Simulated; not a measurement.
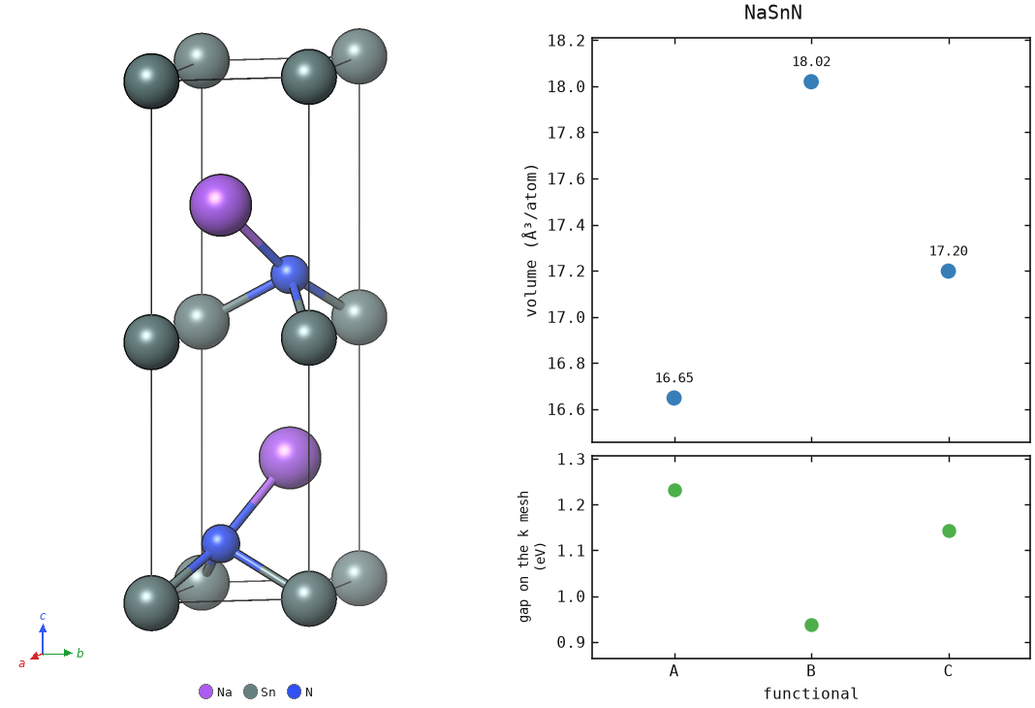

The picture above shows the volume by functional, with the gap on the k mesh below, for NaSnN, space group P6_3mc (No. 186). The labels are replaced by letters. In alphabetical order the cases are: LDA; PBE; PBE+D3(BJ). The conventional cell is drawn beside the plot.

Cell as given: a = 3.331 Å, b = 3.331 Å, c = 10.892 Å, α = 90.00°, β = 90.00°, γ = 120.00°; 6 atoms.

Calculation: volume and cell lengths of one structure relaxed by several density functionals; plane waves with PAW datasets, Γ-centred k mesh. All runs: no spin polarisation.

occupations Gaussian; smearing width 0.02 eV.

The space group named is that of the starting cell.

Q: Which letter stands for which functional?

A: A: LDA (16.6 Å³/atom); B: PBE (18.0 Å³/atom); C: PBE+D3(BJ) (17.2 Å³/atom).

Keep in mind: odd k mesh can miss points on the zone edge.

Time and hardware: 3 of the runs behind this (inputs of 6 atoms) took 88 s to 1.7 min of wall time each, on one thread of Arm Neoverse V2. The hosts were shared with other jobs. The program was a development build.
